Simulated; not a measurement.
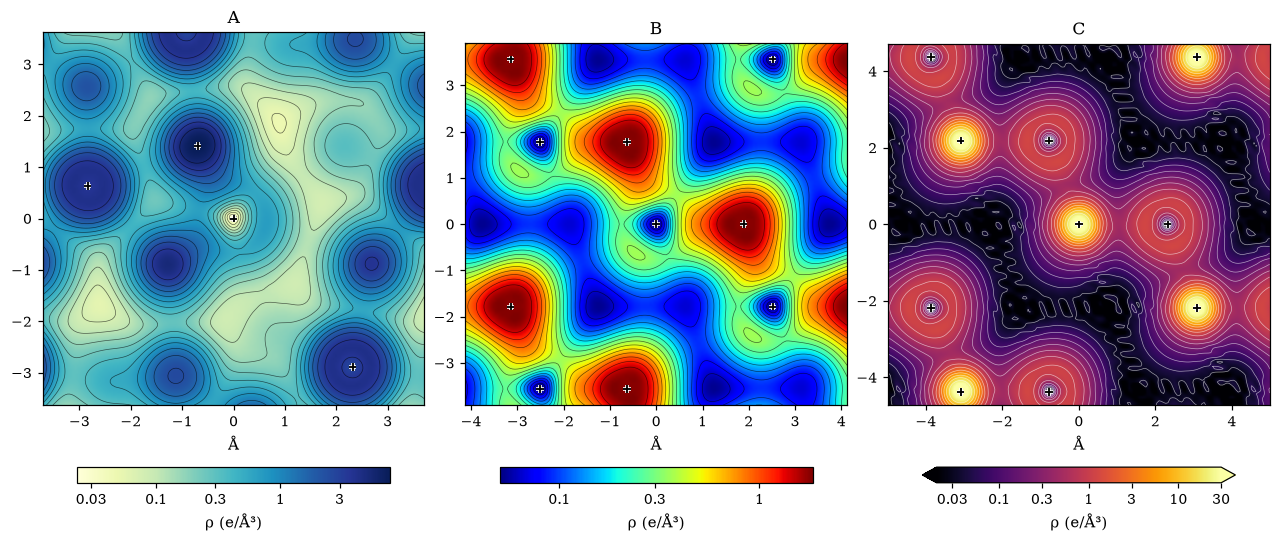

The valence pseudo-density of 3 systems, each on a plane through atoms (crosses mark nuclei in the plane).

All numbers below come from DFT PBEsol, scalar-relativistic, plane waves, PAW.

System 1: ZnS, the (100) plane of the calculation cell. Space group F-43m; a structure from a database of computed crystals, not necessarily the ambient phase.

System 2: SiC, the (100) plane of the calculation cell. Space group F-43m; a structure from a database of computed crystals, not necessarily the ambient phase.

```
Si C
1.0
     4.35679    4.35679   -4.35679
    -4.35679   -4.35679   -4.35679
    -4.35679    4.35679    4.35679
Si C
16 16
Direct
  0.25000 0.50000 0.00000
  0.50000 0.25000 0.00000
  0.75000 0.00000 0.00000
  0.75000 0.50000 0.50000
  0.00000 0.50000 0.25000
  0.25000 0.25000 0.25000
  0.50000 0.00000 0.25000
  0.75000 0.75000 0.25000
  0.00000 0.75000 0.00000
  0.50000 0.50000 0.75000
  0.75000 0.25000 0.75000
  0.00000 0.25000 0.50000
  0.25000 0.00000 0.50000
  0.50000 0.75000 0.50000
  0.00000 0.00000 0.75000
  0.25000 0.75000 0.75000
  0.25000 0.50000 0.25000
  0.50000 0.25000 0.25000
  0.75000 0.00000 0.25000
  0.75000 0.50000 0.75000
  0.00000 0.50000 0.50000
  0.25000 0.25000 0.50000
  0.50000 0.00000 0.50000
  0.75000 0.75000 0.50000
  0.00000 0.75000 0.25000
  0.50000 0.50000 0.00000
  0.75000 0.25000 0.00000
  0.00000 0.25000 0.75000
  0.25000 0.00000 0.75000
  0.50000 0.75000 0.75000
  0.00000 0.00000 0.00000
  0.25000 0.75000 0.00000
```

System 3: Zr₇PO₁₆ (cell with a defect), the (001) plane of the calculation cell. Spin-polarised.

```
CELL_PARAMETERS angstrom
-4.25119 0.00000 -5.21496
5.12821 5.21126 -0.00738
5.12821 -5.21126 -0.00738
ATOMIC_POSITIONS crystal
P 0.16503 0.46983 0.54464
Zr 0.21205 0.94481 0.98464
Zr 0.71705 0.48588 0.94263
Zr 0.70885 0.97445 0.43997
Zr 0.30128 0.03051 0.55202
Zr 0.28512 0.51195 0.06623
Zr 0.79645 0.05773 0.01442
Zr 0.76878 0.55828 0.51012
O 0.16002 0.68336 0.53703
O 0.15487 0.19564 0.01807
O 0.65774 0.02217 0.69158
O 0.64629 0.51520 0.18918
O 0.97243 0.39160 0.11962
O 0.98474 0.88720 0.63539
O 0.54277 0.35386 0.61480
O 0.51536 0.86017 0.09867
O 0.47814 0.13628 0.88968
O 0.48929 0.64580 0.38973
O 0.00595 0.08473 0.35557
O 0.02563 0.60890 0.85971
O 0.33050 0.47685 0.78162
O 0.35860 0.98372 0.30561
O 0.84810 0.80184 0.97154
O 0.87499 0.31923 0.48751
```

Q: Which map belongs to which system?

A: Panel A is system 3, Zr₇PO₁₆: the plane holds P, Zr and O. P–O (1.58 Å): ρ at the midpoint is about 1.6 e/Å³. Panel B is system 2, SiC: the plane holds Si and C. Si–C (1.89 Å): ρ at the midpoint is about 0.88 e/Å³. Panel C is system 1, ZnS: the plane holds Zn and S. Zn–S (2.32 Å): ρ is about 0.54 e/Å³ halfway.

Wall times: PBEsol single point (2 runs, 32 atoms), 0.96 to 3.9 s each; PBEsol relaxation (24 atoms), 41 s. They ran on 8 threads of Intel Xeon Platinum 8581C (Emerald Rapids). Launch command: `dft run input.yaml --threads 8 --pin off --max-ram 16384MiB --backend cpu --events-out ev --progress --plain --runs-dir out`. Each time covers all that its run computed. The hosts were shared, so the times are rough. The program was a development build.
